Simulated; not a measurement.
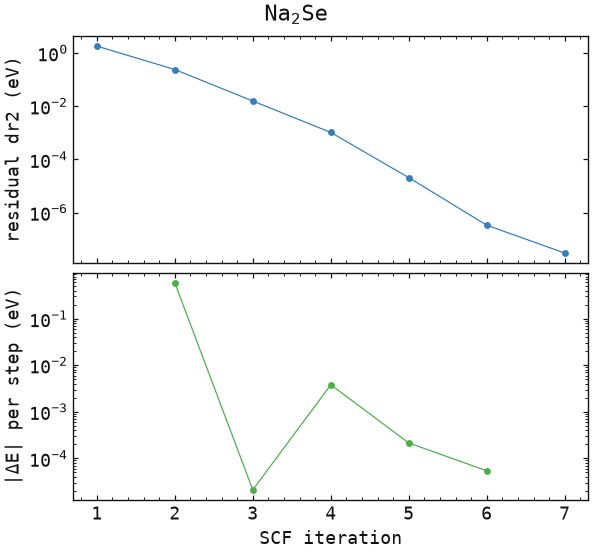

The plot shows the SCF iterations of a calculation: density residual dr2, step-to-step change of the Harris–Foulkes energy. Energy differences below 3 × 10⁻⁶ eV aren't drawn.

Na$_{2}$Se (3 atoms in the cell), run with an electronic-structure code.

```
crystal:
  lattice:
    - [0.0, 3.4236128989, 3.4236128989]
    - [3.4236128989, 0.0, 3.4236128989]
    - [3.4236128989, 3.4236128989, 0.0]
  atoms:
    - { symbol: Na, position: [0.25, 0.25, 0.25] }
    - { symbol: Na, position: [0.75, 0.75, 0.75] }
    - { symbol: Se, position: [0.0, 0.0, 0.0] }
basis:
  ecutwfc: 420
kpoints:
  mp_grid: { grid: [8, 8, 8] }
hamiltonian:
  xc: pbe
  hubbard: { sites: [{ species: Na, l: p, u_eff: 40.0 }] }
scf:
  occupations: { method: gaussian, width: 0.02 }
  max_iter: 100
output:
  forces: true
  eigenvalues: true
  stress: true
```

Command:
```bash
dft run input.yaml --threads 1 --pin off --max-ram 2560MiB --backend cpu --events-out ev --progress --plain --runs-dir out
```

### Did the calculation converge?

It converged, after 7 iterations. The residual falls at every step.

### What is the residual at the start and at the end?

It starts near 2 and ends near 3 × 10⁻⁸ eV.

### Is anything amiss with this input?

The input holds a fault (an enormous or negative U). The SCF closed all the same, which doesn't make the results meaningful for the real system.

Run time: the run behind this (3 atoms in its input) needed 3.5 s on one thread of Intel Xeon Platinum 8375C (Ice Lake), with a peak memory of 0.5 GiB. The host was shared with other jobs. The program was a development build.
